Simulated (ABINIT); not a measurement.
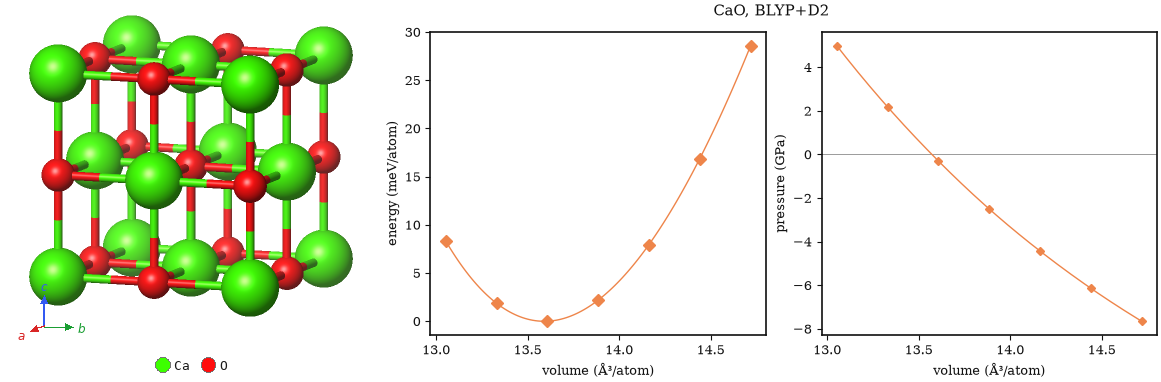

Plotted: energy and pressure against volume for CaO, space group Fm-3m (No. 225). The conventional cell is drawn beside the plot.

The given structure:
```yaml
crystal:
  lattice:
    - [0.00000, 2.40356, 2.40356]
    - [2.40356, 0.00000, 2.40356]
    - [2.40356, 2.40356, 0.00000]
  atoms:
    - { symbol: Ca, position: [0.00000, 0.00000, 0.00000] }
    - { symbol: O, position: [0.50000, 0.50000, 0.50000] }
```

Computed with ABINIT 10.8.3: plane-wave DFT, no spin polarisation; energies at scaled volumes of the given cell, shape and fractions fixed, counted from the fit's minimum, third-order Birch-Murnaghan fit. Level: BLYP with D2.

k mesh 10×10×10; occupations Fermi–Dirac; smearing width 0.05 eV; potentials JTH PAW PBE v2.0; wave cutoff 625.9 eV; program settings ecut fine grid 1224.51 eV.

Give the values behind the plot as a table.

```csv
volume (Å³/atom),energy (meV/atom),pressure (GPa)
13.05,8.35,4.99
13.33,1.88,2.18
13.61,0.01,-0.30
13.89,2.19,-2.50
14.16,7.95,-4.43
14.44,16.87,-6.14
14.72,28.58,-7.65
```

Keep in mind: pressures at fixed basis lie under the slope of the energies.

Time and hardware: the BLYP+D2 equation of state behind this (2 atoms in its input) took 2.3 min (wall time) on one thread of Arm Neoverse V1. Command: `abinit run.abi > log 2>&1`. The host was shared, so the time is rough.
